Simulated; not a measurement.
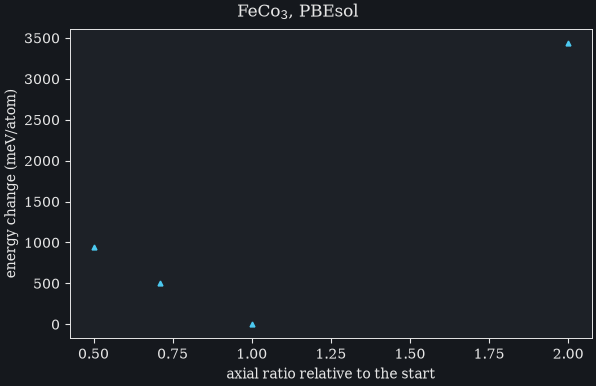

The picture above shows the energy change against relative axial ratio for FeCo₃, space group Pm-3m (No. 221).

Cell as given: a = 3.488 Å, b = 3.488 Å, c = 3.488 Å, α = 90.00°, β = 90.00°, γ = 90.00°; 4 atoms.

How it was computed, with an electronic-structure code: deformation of a crystal at fixed volume, lengths along the axis scaled against those across it, fractional coordinates fixed, by plane-wave density functional theory with PAW datasets, free energies less that of the undisturbed cell; scalar-relativistic. Level: PBEsol, collinear spin.

```csv
setting,value
wave cutoff,420 eV
k mesh,16×16×16
occupations,Gaussian
smearing width,0.15 eV
k shift,"(0, 0, 0) (mesh steps)"
start,relaxed
path,trigonal
axis direction,"(0.5774, 0.5774, 0.5774) (Cartesian unit vector)"
```

Tabulate the plotted points.

| axial ratio relative to the start | energy change (meV/atom) |
| --- | --- |
| 0.50 | 945 |
| 0.71 | 508 |
| 1.00 | 0 |
| 2.00 | 3435 |

Note: state may not be the lowest.

Run times: 4 of the runs behind this (PBEsol single point; inputs of 4 atoms) needed 78 s to 3.6 min of wall time each, on one thread of Arm Neoverse V1. The hosts were shared, so the times are rough. The program was a development build.
